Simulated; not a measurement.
# Geometry relaxation of WP$_{2}$

The run: geometry relaxation of WP$_{2}$ (Cmc2₁, 6 atoms in the cell). Method and program: DFT PBEsol, scalar-relativistic, plane waves, PAW, no spin polarisation.

The structure derives from an entry of the Crystallography Open Database. It belongs to a series of runs on one base structure; here: the database's cell, atoms relaxed. Figures and captions count atoms from 1; the log counts them from 0 in places.

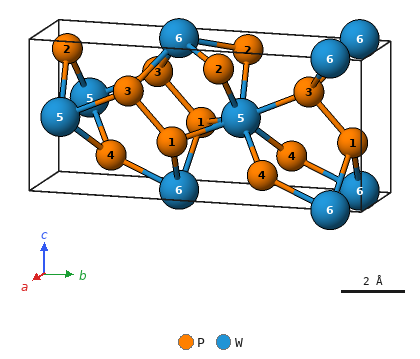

Figure 1. The structure as given in the input (ball-and-stick view of the cell 2 times as large as that of the calculation, set on its symmetry axes, seen slightly off an axis; atoms are numbered from 1 in the order of the input). An atom can appear more than once, as a periodic image. Near neighbours in the periodic cell (some may lie outside the picture): P has 1 P at 2.15 Å and 4 W at 2.48 to 2.49 Å; P has 1 P at 2.15 Å and 3 W at 2.49 Å; W has 7 P at 2.48 to 2.49 Å.

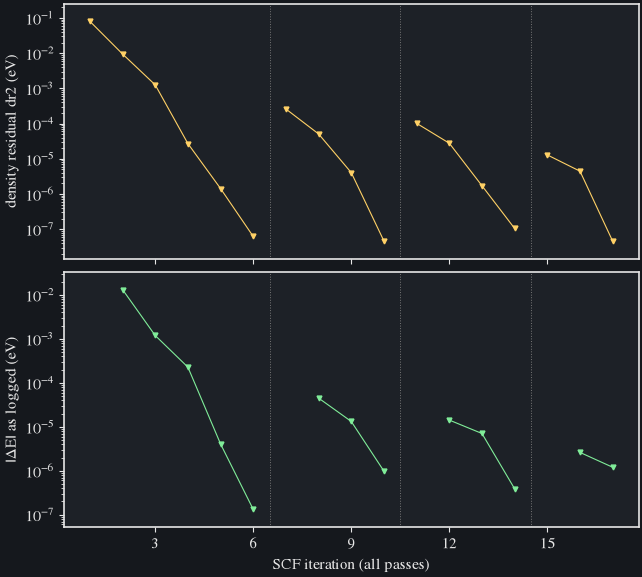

Figure 2. Convergence of the self-consistent field: density residual dr2 and size of the energy change against the SCF iteration. The dotted lines part the SCF passes of the relaxation: geometry steps, rejected trials and re-solves on a re-selected basis. The passes take 6, 4, 4 and 3 iterations.

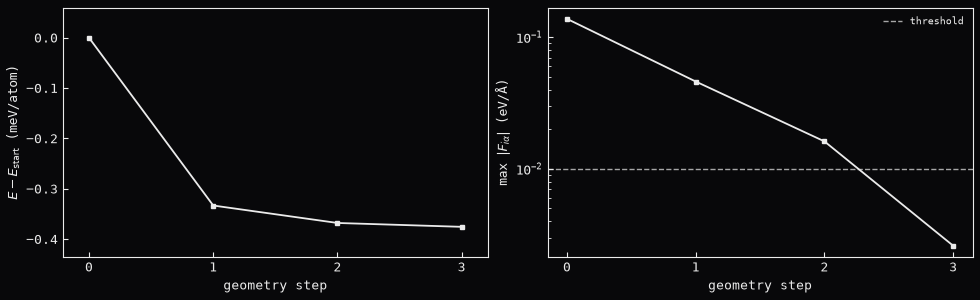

Figure 3. Progress of the relaxation, step by step (the first geometry is step 0 here and step 1 in the log). The largest moves, 0.008 Å, are those of P3 and P4. W stays in place. The lattice vectors keep their values. Distances before and after: P1–P3 2.155 → 2.167 Å. The space group stays Cmc2_1 (No. 36). After 3 geometry steps the energy has fallen by 0.4 meV per atom. The largest force component goes from 0.14 to 0.0026 eV/Å. (Atoms are counted from 1 in the order of the input.)

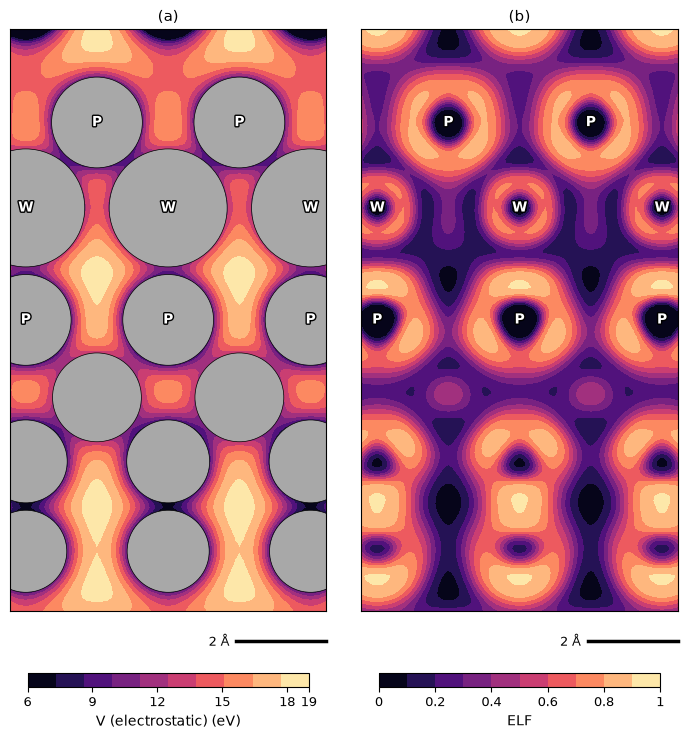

Figure 4. (a) electrostatic potential (local pseudopotential plus Hartree) felt by an electron; (b) ELF on the (011) plane of the conventional cell. Grey discs, where drawn, cover atomic cores. P–W (2.48 Å): the ELF is about 0.50 at the midpoint. The strong features right at W lie inside the PAW spheres (semicore, d or f shells) and say nothing about bonding. Outside the cores the potential energy rises away from the atoms and is highest about 1.9 Å from the nearest atoms; outside the discs it spans about 12 eV, and its zero is arbitrary. The fields are those of the smooth PAW valence density.

The input that produced these results follows, with the program's output.

**Input**
```yaml
crystal:
  lattice:
    - [1.58245, -5.57995, 0.0]
    - [1.58245, 5.57995, 0.0]
    - [0.0, 0.0, 4.9732]
  atoms:
    - { symbol: P, position: [0.5701, 0.4299, 0.3833] }
    - { symbol: P, position: [0.4299, 0.5701, 0.8833] }
    - { symbol: P, position: [0.702, 0.298, 0.6997] }
    - { symbol: P, position: [0.298, 0.702, 0.1997] }
    - { symbol: W, position: [0.90686, 0.09314, 0.5] }
    - { symbol: W, position: [0.09314, 0.90686, 0.0] }
basis:
  ecutwfc: 420
kpoints:
  mp_grid: { grid: [12, 12, 8] }
hamiltonian:
  xc: pbesol
scf:
  occupations: { method: gaussian, width: 0.1 }
output:
  forces: true
  stress: true
  eigenvalues: true
  write_density: true
  write_potential: true
  elf: true
  volumetric_format: npy
relax:
  adjacent_minimum: "off"
  f_tol: 0.01
  max_steps: 40
```

Launch command:
```bash
dft run input.yaml --threads 1 --pin off --max-ram 2560MiB --backend cpu --events-out ev --progress --plain --runs-dir out
```

**Output**
```
Warning: output.stress: scf.convergence.dr2_threshold = 1e-7 eV (the SCF's general default) is looser than the 6e-10 eV advised for a printed stress (1e-10 eV for each atom of the cell: 6). What an SCF threshold leaves in a stress goes as its square root, and in the free energy as the threshold itself, and one threshold admits the most on a small cell: of the crystals measured, under no hybrid functional and no lock of the moments, on runs that ended without the residual-converged pass, on stresses that held no estimate of that error, the worst erred by over 100 MPa in a component at 1e-7 eV an atom and by under 5 at 1e-10. Every solve of this run answers to scf.convergence.dr2_threshold, and the tensor of one is reported: a single SCF on the reported geometry and on this run's grids (its basis.xc_grid and basis.ecutrho_ratio typed), with scf.convergence.dr2_threshold at 6e-10 eV or tighter, prints it and tightens no other solve. Else set scf.convergence.dr2_threshold to 6e-10 eV or tighter. The threshold is an SCF's pass mark: one that does not reach it within its budget of iterations ends unconverged, or closes short of it on a stop that the run arms, and scf.convergence.dr2_threshold's page says what that costs each kind of run
Engine: dft, aarch64-unknown-linux-gnu
Pseudopotentials: kind: paw
Pseudopotential: P, paw, valence charge 5, recommended cutoff 420 eV (normal), P.paw
Pseudopotential: W, paw, valence charge 14, recommended cutoff 420 eV (normal), W.paw
Functional definition: PBEsol
  exchange = pbesol_x
  correlation = pbesol_c
Crystal: 6 atoms, lattice volume = 87.827 Å³
Basis set: ecut = 420 eV, 1735 PW (Γ), exchange–correlation on 80×80×72 points (8 copies of the dense FFT grid, shifted against one another)
Bands: 30, of which v1, the nominal top of the filled ones, is band 24 counted from 1 (23 counted from 0)
Symmetry: 4 space group operations
Space group: Cmc21 (ITA 36), of the structure as read, at distance tolerance 4.4e-5 Å
k-points: 215 of 1152 (time reversal used)
Non-local potential: P, projectors of the file, l = 0: 2, l = 1: 2, l = 2: 2
Non-local potential: W, projectors of the file, l = 0: 3, l = 1: 2, l = 2: 2, l = 3: 1
PAW form: soft (Blöchl's): semilocal exchange-correlation on the pseudo side does not see the compensation charge
PAW frozen core: P, regenerated for the run's functional, and the local potential with it (the file was generated under x = pbe(κ = 0.804, μ = 0.2195149727645171), c = pbe(β = 0.06672455060314922))
PAW frozen core: W, regenerated for the run's functional, and the local potential with it (the file was generated under x = pbe(κ = 0.804, μ = 0.2195149727645171), c = pbe(β = 0.06672455060314922))
PAW one-centre angular grid: P, 110 points (default); XC on 64 Gauss nodes
PAW one-centre angular grid: W, 590 points (default); XC on 64 Gauss nodes
Initial density: superposition of atomic densities (neutral atoms: chi_scale 0, normalization atom), corrected by the library's trained network
Initial wavefunctions: pseudopotential atomic-orbital guess
Functional: x = pbesol(κ = 0.804, μ = 0.12345679012345678), c = pbesol(β = 0.046)
SCF iter   1: F=—  HF=-23476.229123 eV  |F-HF|=—  |Δ(HF+E_count)|=         —  Δρ=8.55e-3  dr2=8.06e-2  ethr=1.77e-3  ⟨swp⟩=6.0  Hψ=31192  notcnv=0
preconditioner: auto → Kerker (q_TF=auto, 2.467 Å⁻¹)  [metal: Δε(μ)=0.011 eV  Ē_g=7.971 eV  σ=0.100 eV  W_gap=0.06  n_scr=22 (ndim 8)  ℏωp=22.4 eV  f_vac=0.000  D(μ)=1.14/eV (n_scr^D=4)]
SCF iter   2: F=—  HF=-23476.215887 eV  |F-HF|=—  |Δ(HF+E_count)|=   1.32e-2  Δρ=3.81e-3  dr2=9.50e-3  ethr=1.68e-4  ⟨swp⟩=1.5  Hψ=8505  notcnv=0
SCF iter   3: F=—  HF=-23476.214701 eV  |F-HF|=—  |Δ(HF+E_count)|=   1.19e-3  Δρ=1.36e-3  dr2=1.26e-3  ethr=1.98e-5  ⟨swp⟩=2.7  Hψ=9585  notcnv=0
SCF iter   4: F=—  HF=-23476.214474 eV  |F-HF|=—  |Δ(HF+E_count)|=   2.27e-4  Δρ=1.66e-4  dr2=2.71e-5  ethr=2.63e-6  ⟨swp⟩=2.1  Hψ=9017  notcnv=0
iter 5 did not close the SCF: its close was put off for the readings that it lacked (scf_convergence_deferred on its scf_iter line)
SCF iter   5: F=-23476.214470 eV  HF=-23476.214470 eV  |F-HF|=5.10e-7  |Δ(HF+E_count)|=   4.06e-6  Δρ=3.60e-5  dr2=1.43e-6  ethr=5.64e-8  ⟨swp⟩=2.1  Hψ=9478  notcnv=0
SCF iter   6: F=-23476.214470 eV  HF=-23476.214470 eV  |F-HF|=2.20e-8  |Δ(HF+E_count)|=   1.32e-7  Δρ=7.29e-6  dr2=6.22e-8  ethr=2.98e-9  ⟨swp⟩=12.0  Hψ=52225  notcnv=0
SCF 1 converged in 6 iterations: F = -23476.214470 eV  dr2 = 6.22e-8
  greatest PAW one-centre occupation: 1.000 electrons in one spin orbital (limit 2), on the W atom at site 5 (counted from 0), in its partial waves of l = 0
relax step   1: F+E_penalty+E_count = -23476.21447015 eV  Δ(F+E_penalty+E_count) = +0.000e0 eV  max|allowed force component| = 1.380e-1 eV/Å  Δτ_max = 0.0000 Å  (6 SCF iters, dr2 threshold 2.50e-6 eV, accepted)
Initial density: handed on by an earlier stage of this run
Initial wavefunctions: those handed on with the density
iter 1 solved again at ethr=4.92e-7 eV; its pass at ethr=3.10e-3 eV (dr2=2.36e-4 eV) is discarded
SCF iter   1: F=—  HF=-23476.216528 eV  |F-HF|=—  |Δ(HF+E_count)|=         —  Δρ=5.01e-4  dr2=2.60e-4  ethr=4.92e-7  ⟨swp⟩=2.0  Hψ=21515  notcnv=0  defer=190
preconditioner: auto → Kerker (q_TF=auto, 2.467 Å⁻¹)  [metal: Δε(μ)=0.031 eV  Ē_g=7.996 eV  σ=0.100 eV  W_gap=0.17  n_scr=22 (ndim 8)  ℏωp=22.4 eV  f_vac=0.000  D(μ)=1.08/eV (n_scr^D=4)]
SCF iter   2: F=—  HF=-23476.216483 eV  |F-HF|=—  |Δ(HF+E_count)|=   4.49e-5  Δρ=2.62e-4  dr2=5.09e-5  ethr=4.92e-7  ⟨swp⟩=2.3  Hψ=8332  notcnv=0  defer=190
SCF iter   3: F=—  HF=-23476.216470 eV  |F-HF|=—  |Δ(HF+E_count)|=   1.32e-5  Δρ=6.68e-5  dr2=4.05e-6  ethr=1.06e-7  ⟨swp⟩=2.6  Hψ=9530  notcnv=0  defer=190
SCF iter   4: F=-23476.216469 eV  HF=-23476.216469 eV  |F-HF|=1.34e-9  |Δ(HF+E_count)|=   9.78e-7  Δρ=9.08e-6  dr2=4.62e-8  ethr=2.48e-9  ⟨swp⟩=14.1  Hψ=50163  notcnv=0
SCF 2 converged in 4 iterations: F = -23476.216469 eV  dr2 = 4.62e-8
relax step   2: F+E_penalty+E_count = -23476.21646867 eV  Δ(F+E_penalty+E_count) = -1.999e-3 eV  max|allowed force component| = 4.610e-2 eV/Å  Δτ_max = 0.0058 Å  (4 SCF iters, dr2 threshold 1.19e-6 eV, accepted)
SCF iter   1: F=—  HF=-23476.216698 eV  |F-HF|=—  |Δ(HF+E_count)|=         —  Δρ=3.43e-4  dr2=1.02e-4  ethr=2.49e-6  ⟨swp⟩=2.0  Hψ=13363  notcnv=0  defer=1
preconditioner: auto → Kerker (q_TF=auto, 2.467 Å⁻¹)  [metal: Δε(μ)=0.009 eV  Ē_g=7.997 eV  σ=0.100 eV  W_gap=0.05  n_scr=22 (ndim 8)  ℏωp=22.4 eV  f_vac=0.000  D(μ)=1.09/eV (n_scr^D=4)]
SCF iter   2: F=—  HF=-23476.216684 eV  |F-HF|=—  |Δ(HF+E_count)|=   1.42e-5  Δρ=1.85e-4  dr2=2.77e-5  ethr=2.12e-7  ⟨swp⟩=1.0  Hψ=8170  notcnv=0  defer=1
SCF iter   3: F=—  HF=-23476.216677 eV  |F-HF|=—  |Δ(HF+E_count)|=   7.03e-6  Δρ=3.87e-5  dr2=1.72e-6  ethr=5.76e-8  ⟨swp⟩=2.2  Hψ=8785  notcnv=0  defer=1
SCF iter   4: F=-23476.216677 eV  HF=-23476.216677 eV  |F-HF|=5.29e-8  |Δ(HF+E_count)|=   3.88e-7  Δρ=9.31e-6  dr2=1.05e-7  ethr=2.77e-10  ⟨swp⟩=11.4  Hψ=48164  notcnv=0
SCF 3 converged in 4 iterations: F = -23476.216677 eV  dr2 = 1.05e-7
relax step   3: F+E_penalty+E_count = -23476.21667657 eV  Δ(F+E_penalty+E_count) = -2.079e-4 eV  max|allowed force component| = 1.617e-2 eV/Å  Δτ_max = 0.0038 Å  (4 SCF iters, dr2 threshold 1.33e-7 eV, accepted)
SCF iter   1: F=—  HF=-23476.216727 eV  |F-HF|=—  |Δ(HF+E_count)|=         —  Δρ=1.53e-4  dr2=1.29e-5  ethr=5.10e-7  ⟨swp⟩=2.0  Hψ=13363  notcnv=0
SCF iter   2: F=—  HF=-23476.216724 eV  |F-HF|=—  |Δ(HF+E_count)|=   2.61e-6  Δρ=8.88e-5  dr2=4.45e-6  ethr=2.70e-8  ⟨swp⟩=1.0  Hψ=8179  notcnv=0
SCF iter   3: F=-23476.216723 eV  HF=-23476.216723 eV  |F-HF|=2.27e-8  |Δ(HF+E_count)|=   1.20e-6  Δρ=7.13e-6  dr2=4.58e-8  ethr=2.08e-10  ⟨swp⟩=10.5  Hψ=49362  notcnv=0
SCF 4 converged in 3 iterations: F = -23476.216723 eV  dr2 = 4.58e-8
relax step   4: F+E_penalty+E_count = -23476.21672324 eV  Δ(F+E_penalty+E_count) = -4.666e-5 eV  max|allowed force component| = 2.606e-3 eV/Å  Δτ_max = 0.0015 Å  (3 SCF iters, accepted)
SCF converged after 3 iterations
Free energy (F): -23476.216723 eV
Harris-Foulkes:  -23476.216723 eV  (|F-HF|=2.27e-8)
Internal energy: -23476.211291 eV  (E = F + TS)
E sigma→0 (E₀):  -23476.214007 eV
Entropy (-TS):   -0.005432 eV (-0.905 meV/atom)
Fermi energy:    15.394084 eV
--- Per-component energies (eV) ---
  E_band       = -201.353095
  E_kinetic    = 1197.494084
  E_local      = -2113.020816  (includes V_loc(G=0)·N_el)
  E_nonlocal   = 140.952708
  E_hartree    = 794.361930
  E_xc         = -781.477581
  E_vxc        = -729.336872  (∫ρ·V_xc dr)
  E_paw        = -19089.358341  (= ΣΔE_a)
  E_vpaw       = -286.171326  (= ΣTr[D̂ρ^β])
  E_aug_tail   = -0.000105  (compensation charges beyond the density's cutoff)
  E_ewald      = -3625.791139
  E_core_change = 0.627969  (= ΣΔE_core)
  E_smearing   = -0.005432  (= −TS)
  E_closure    = 0.000000  (closes the sum)
  Σ components = -23476.216723   (vs F -23476.216723, Δ=0.00e0)
--- Forces (eV/Å), atoms counted from 1 ---
  atom   1  P     -0.00000000     0.00011699     0.00038233
  atom   2  P      0.00000000    -0.00011699     0.00038233
  atom   3  P     -0.00000000     0.00260612    -0.00086125
  atom   4  P      0.00000000    -0.00260612    -0.00086125
  atom   5  W      0.00000000     0.00019200     0.00046460
  atom   6  W     -0.00000000    -0.00019200     0.00046460
  max |Σ_I F_I| component: 2.86e-5 eV/Å
--- Stress (GPa, compression-positive) ---
       -2.362855       0.000000      -0.000000
        0.000000      -2.079109       0.000000
       -0.000000       0.000000      -2.133531
  P = ⅓ Tr σ = -2.1918 GPa (-21.918 kbar)
--- Band table (eV; the first three rows and the last of 215) ---
  k-point 0: bands = ["-58.6059", "-58.5994", "-22.9616", "-22.9435", "-22.9391", "-22.8913", "-22.8273", "-22.8148", "0.0793", "2.8843", "4.9937", "5.7158", "7.8663", "8.8032", "9.9271", "10.5711", "11.2575", "12.7477", "12.8205", "12.8374", "13.2200", "13.8282", "14.1637", "14.4638", "15.6532", "16.6947", "16.7051", "17.3591", "18.2039", "19.4499"]
  k-point 1: bands = ["-58.6056", "-58.5996", "-22.9609", "-22.9442", "-22.9384", "-22.8948", "-22.8253", "-22.8143", "0.1748", "2.8336", "5.0156", "5.3808", "8.1761", "8.8216", "9.2712", "11.1131", "11.4699", "12.4834", "12.6774", "12.8920", "13.5853", "13.8560", "14.1356", "14.6631", "15.7355", "16.7014", "16.7724", "17.5250", "18.1116", "19.2862"]
  k-point 2: bands = ["-58.6049", "-58.6003", "-22.9589", "-22.9461", "-22.9360", "-22.9035", "-22.8209", "-22.8133", "0.4556", "2.5968", "4.9569", "5.0622", "8.0161", "8.4488", "9.6205", "11.5950", "11.8877", "12.1891", "12.3788", "13.0143", "13.9459", "14.1249", "14.1656", "15.0357", "15.9384", "16.6501", "16.9457", "17.8743", "17.9407", "19.1214"]
  k-point 214: bands = ["-58.6026", "-58.6026", "-22.9525", "-22.9525", "-22.9282", "-22.9282", "-22.8096", "-22.8096", "2.0691", "2.0691", "3.4722", "3.4722", "9.6393", "9.6393", "10.9329", "10.9329", "12.1951", "12.1951", "12.3283", "12.3283", "13.6083", "13.6083", "14.2171", "14.2171", "16.3681", "16.3681", "18.1369", "18.1369", "18.3989", "18.3989"]
--- Relaxed structure (4 steps of the walk, 4 accepted, 0 SCFs on fresh bases) ---
  F+E_penalty+E_count = -23476.21672324 eV   max|allowed force component| = 2.606e-3 eV/Å
  atoms:
    - { symbol: P, position: [0.5697867856456366, 0.43021321435436344, 0.38251531338239686] }
    - { symbol: P, position: [0.43021321435436344, 0.5697867856456366, 0.8825153133823967] }
    - { symbol: P, position: [0.7025556374535022, 0.29744436254649753, 0.7005649377376161] }
    - { symbol: P, position: [0.29744436254649753, 0.7025556374535022, 0.20056493773761613] }
    - { symbol: W, position: [0.906842751551872, 0.09315724844812773, 0.499919748879987] }
    - { symbol: W, position: [0.09315724844812773, 0.906842751551872, -8.025112001299466e-5] }
```

**Trajectory as extended XYZ (Å, eV, eV/Å), 4 frames, from step=1 to step=4**
```
6
Lattice="1.5824 -5.5800 0.0000 1.5824 5.5800 0.0000 0.0000 0.0000 4.9732" Properties=species:S:1:pos:R:3:forces:R:3 step=1 energy=-23476.21447
P     1.5824   -0.7823    1.9062    0.0000   0.1259  -0.1290
P     1.5824    0.7823    4.3928    0.0000  -0.1259  -0.1290
P     1.5824   -2.2543    3.4797    0.0000  -0.1380   0.1164
P     1.5824    2.2543    0.9931    0.0000   0.1380   0.1164
W     1.5824   -4.5405    2.4866    0.0000  -0.0119   0.0125
W     1.5824    4.5405    0.0000    0.0000   0.0119   0.0125
6
Lattice="1.5824 -5.5800 0.0000 1.5824 5.5800 0.0000 0.0000 0.0000 4.9732" Properties=species:S:1:pos:R:3:forces:R:3 step=2 energy=-23476.21647
P     1.5824   -0.7807    1.9038    0.0000   0.0453  -0.0461
P     1.5824    0.7807    4.3904    0.0000  -0.0453  -0.0461
P     1.5824   -2.2592    3.4829    0.0000  -0.0342   0.0362
P     1.5824    2.2592    0.9963    0.0000   0.0342   0.0362
W     1.5824   -4.5414    2.4859    0.0000   0.0148   0.0099
W     1.5824    4.5414   -0.0007    0.0000  -0.0148   0.0099
6
Lattice="1.5824 -5.5800 0.0000 1.5824 5.5800 0.0000 0.0000 0.0000 4.9732" Properties=species:S:1:pos:R:3:forces:R:3 step=3 energy=-23476.21668
P     1.5824   -0.7773    1.9021    0.0000  -0.0162   0.0062
P     1.5824    0.7773    4.3887    0.0000   0.0162   0.0062
P     1.5824   -2.2594    3.4838    0.0000  -0.0093  -0.0031
P     1.5824    2.2594    0.9972    0.0000   0.0093  -0.0031
W     1.5824   -4.5393    2.4866    0.0000  -0.0138  -0.0031
W     1.5824    4.5393    0.0000    0.0000   0.0138  -0.0031
6
Lattice="1.5824 -5.5800 0.0000 1.5824 5.5800 0.0000 0.0000 0.0000 4.9732" Properties=species:S:1:pos:R:3:forces:R:3 step=4 energy=-23476.21672
P     1.5824   -0.7788    1.9023    0.0000   0.0001   0.0004
P     1.5824    0.7788    4.3889    0.0000  -0.0001   0.0004
P     1.5824   -2.2605    3.4840    0.0000   0.0026  -0.0009
P     1.5824    2.2605    0.9974    0.0000  -0.0026  -0.0009
W     1.5824   -4.5403    2.4862    0.0000   0.0002   0.0005
W     1.5824    4.5403   -0.0004    0.0000  -0.0002   0.0005
```

**Summary**

| quantity | value |
| --- | --- |
| outcome | converged |
| space group (tolerance 0.01 Å) | Cmc2₁ (36) |
| electrons treated | 48 |
| free energy | −23476.2167 eV |
| Fermi energy | 15.394 eV |
| gap on the k-point mesh | none (metallic) |
| pressure | −2.19 GPa |
| final volume | 87.83 Å³ |
| largest force (length of the vector) at the end | 0.003 eV/Å |
| final cell | a = 5.800 Å, b = 5.800 Å, c = 4.973 Å, α = 90.00°, β = 90.00°, γ = 148.33° |
| hardware | 1 thread of Arm Neoverse V2, 24 GiB of memory available, shared host |
| wall time | 3.4 min |
| peak memory | 0.66 GiB |

Warnings of the run: the SCF threshold is looser than advised for the printed stress. Spin–orbit coupling is left out, which matters for W.
